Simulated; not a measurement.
## Ta: 8 runs along one coordinate

System: Ta (Immm, 1 atom in the cell).
Method: DFT r2SCAN, scalar-relativistic, plane waves, PAW, no spin polarisation.

The 8 runs differ only in the geometry, by a strain of the cell at fixed fractional positions. Against run 5, the strain is εxy = η. The structure derives from an entry of the Crystallography Open Database.

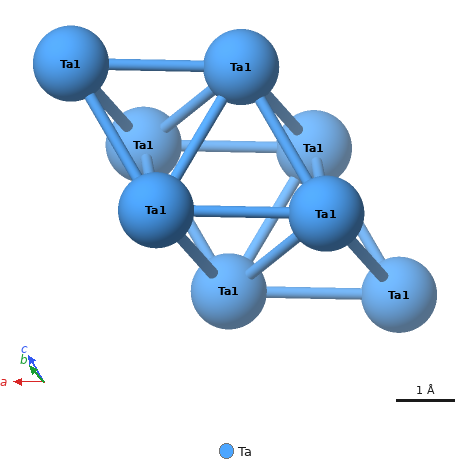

Figure 1. The structure of run 5 (ball-and-stick view of the reduced cell, seen at an oblique angle; atoms are numbered from 1 in the order of the input).

**Input of run 5**
```yaml
crystal:
  lattice:
    - [0.0079125, 2.11, 2.11]
    - [2.11, 0.0079125, 2.11]
    - [2.1179125, 2.1179125, 0.0]
  atoms:
    - { symbol: Ta, position: [0.0, 0.0, 0.0] }
basis:
  ecutwfc: 350.0
kpoints:
  mp_grid: { grid: [10, 10, 10] }
hamiltonian:
  xc: r2scan
scf:
  occupations: { method: gaussian, width: 0.15 }
output:
  forces: true
  stress: true
  eigenvalues: true
```

Command:
```bash
dft run input.yaml --threads 1 --pin off --max-ram 2560MiB --backend cpu --events-out ev --progress --plain --runs-dir out
```

Lattice vectors (Å) and fractional positions of run 5:
```
   0.007912    2.110000    2.110000
   2.110000    0.007912    2.110000
   2.117913    2.117913    0.000000
Ta  0.000000  0.000000  0.000000
```

Run 2 differs from it as follows:
```diff
-    - [0.0079125, 2.11, 2.11]
-    - [2.11, 0.0079125, 2.11]
-    - [2.1179125, 2.1179125, 0.0]
+    - [-0.01055, 2.11, 2.11]
+    - [2.11, -0.01055, 2.11]
+    - [2.09945, 2.09945, 0.0]
```

**Results, with one run withheld**

```csv
run,strain parameter η (%),"free energy per atom, from the lowest run given (meV)",pressure (GPa)
1,−1.3750,1.71,−2.28
2,−0.8750,?,?
3,−0.2500,0.00,−2.27
4,−0.1250,0.10,−2.27
5,0.0000,0.24,−2.27
6,0.2500,0.67,−2.28
7,0.3750,0.96,−2.28
8,0.5000,1.31,−2.28
```

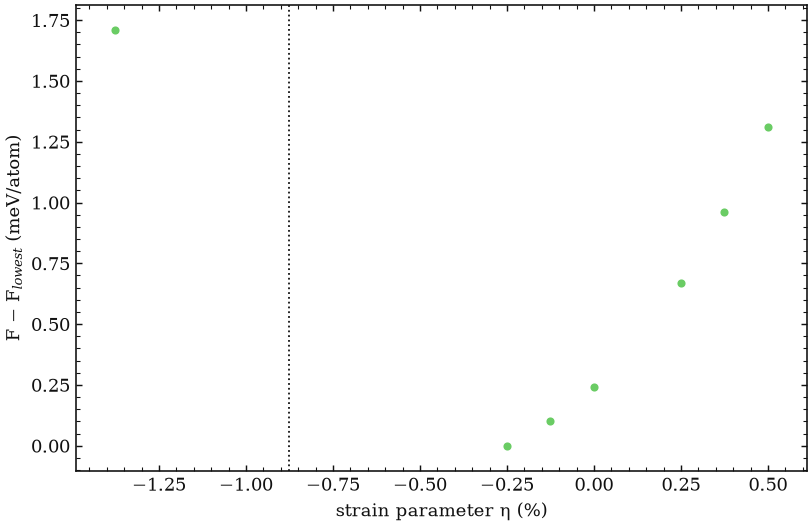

Figure 2. Free energy per atom of the runs given; the dotted line marks run 2.

Estimate the energy of run 2 from the others.

A cubic polynomial in the coordinate, fitted to the 7 runs given, misses them by at most 0.01 meV per atom. With x = η + 0.0893, it reads F = 0.12986 + 1.0433 x + 1.6643 x² − 0.08014 x³ (meV per atom). At run 2 it gives 0.38 meV per atom, and the run itself gives 0.43. The fit has its minimum at η = −0.3959 %.

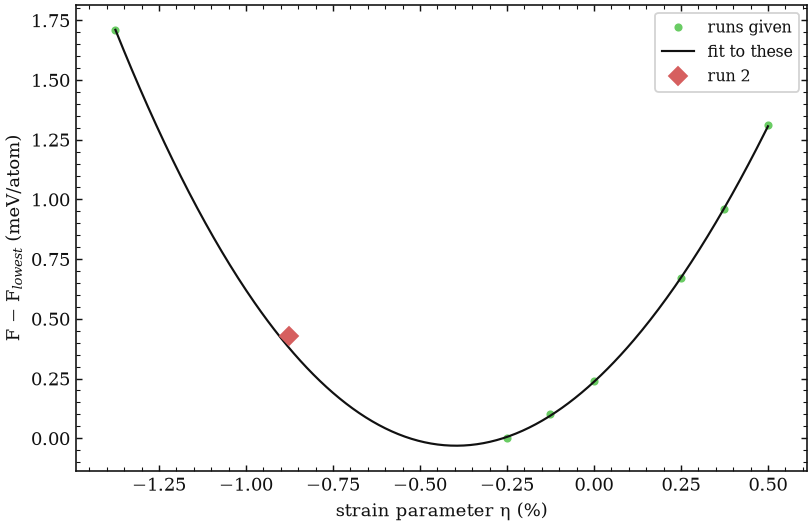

Figure 3. The fit and the withheld run.

**Output, shortened to warnings, some set-up lines, iterations and results (run 2)**
```
Warning: basis.ecutwfc = 350 eV is below the records' recommended 500 eV, and the density's cutoff is lower with it unless basis.ecutrho_ratio is high enough to keep the records' density cutoff: compare with a run at a higher cutoff
Basis set: ecut = 350 eV, 283 PW (Γ), exchange–correlation on 80×80×80 points (64 copies of the dense FFT grid, shifted against one another)
Symmetry: 8 space group operations
k-points: 171 of 1000
Initial density: superposition of atomic densities (neutral atoms: chi_scale 0, normalization atom), corrected by the library's trained network
[...]
SCF iter   1: F=—  HF=-9944.054687 eV  |F-HF|=—  |Δ(HF+E_count)|=         —  Δρ=5.61e-3  dr2=1.96e-3  dr2_τ=1.87e-2  ethr=1.77e-3  ⟨swp⟩=5.0  Hψ=10601  notcnv=0
SCF iter   2: F=—  HF=-9944.071852 eV  |F-HF|=—  |Δ(HF+E_count)|=   1.72e-2  Δρ=3.68e-3  dr2=9.67e-4  dr2_τ=2.27e-4  ethr=1.51e-5  ⟨swp⟩=2.4  Hψ=4260  notcnv=0
SCF iter   3: F=—  HF=-9944.072868 eV  |F-HF|=—  |Δ(HF+E_count)|=   1.02e-3  Δρ=1.14e-3  dr2=1.39e-4  dr2_τ=5.49e-5  ethr=7.44e-6  ⟨swp⟩=2.0  Hψ=2786  notcnv=0
SCF iter   4: F=—  HF=-9944.072936 eV  |F-HF|=—  |Δ(HF+E_count)|=   6.80e-5  Δρ=3.85e-4  dr2=1.35e-5  dr2_τ=3.46e-6  ethr=1.07e-6  ⟨swp⟩=2.0  Hψ=2724  notcnv=0
SCF iter   5: F=—  HF=-9944.072941 eV  |F-HF|=—  |Δ(HF+E_count)|=   4.48e-6  Δρ=1.39e-4  dr2=1.68e-6  dr2_τ=4.14e-7  ethr=1.04e-7  ⟨swp⟩=1.4  Hψ=2127  notcnv=0
SCF iter   6: F=-9944.072941 eV  HF=-9944.072941 eV  |F-HF|=1.62e-9  |Δ(HF+E_count)|=   5.86e-7  Δρ=6.88e-6  dr2=4.60e-9  dr2_τ=1.52e-10  ethr=7.69e-10  ⟨swp⟩=3.6  Hψ=7442  …
SCF 1 converged in 6 iterations: F = -9944.072941 eV  dr2 = 4.60e-9
SCF converged after 6 iterations
Free energy (F): -9944.072941 eV
Harris-Foulkes:  -9944.072941 eV  (|F-HF|=1.62e-9)
Internal energy: -9944.062140 eV  (E = F + TS)
E sigma→0 (E₀):  -9944.067541 eV
Entropy (-TS):   -0.010801 eV (-10.801 meV/atom)
Fermi energy:    18.037691 eV
--- Per-component energies (eV) ---
  E_band       = -128.188360
  E_kinetic    = 365.674184
  E_local      = -571.419004  (includes V_loc(G=0)·N_el)
  E_nonlocal   = 14.274126
  E_hartree    = 196.704685
  E_xc         = -203.962928
  E_vxc        = -221.288002  (∫ρ·V_xc dr)
  E_paw        = -8422.607668  (= ΣΔE_a)
  E_vpaw       = -119.936333  (= ΣTr[D̂ρ^β])
  E_aug_tail   = 0.000322  (compensation charges beyond the density's cutoff)
  E_vtau       = 11.097721  (kinetic-family band-sum trace: ∫τ·v_τ [+ j·A + Jᵃ·Aᵃ] dr)
  E_ewald      = -1321.969576
  E_core_change = -0.756280  (= ΣΔE_core)
  E_smearing   = -0.010801  (= −TS)
  E_closure    = -0.000000  (closes the sum)
  Σ components = -9944.072941   (vs F -9944.072941, Δ=0.00e0)
--- Forces (eV/Å), atoms counted from 1 ---
  atom   1  Ta     0.00000000     0.00000000    -0.00000000
  max |Σ_I F_I| component: 2.47e-32 eV/Å
--- Stress (GPa, compression-positive) ---
       -2.264705       0.743785       0.000000
        0.743785      -2.264705      -0.000000
        0.000000      -0.000000      -2.296037
  P = ⅓ Tr σ = -2.2751 GPa (-22.751 kbar)
```

Warnings of the run: the cutoff is below the recommended one. Spin–orbit coupling is left out, which matters for Ta.

Run times: 8 timed runs behind this (r2SCAN single point) took 7 to 8.6 s of wall time each (median 8.2 s), on one thread of AMD EPYC (Zen 3). The hosts were shared, so the times are rough. The program was a development build.
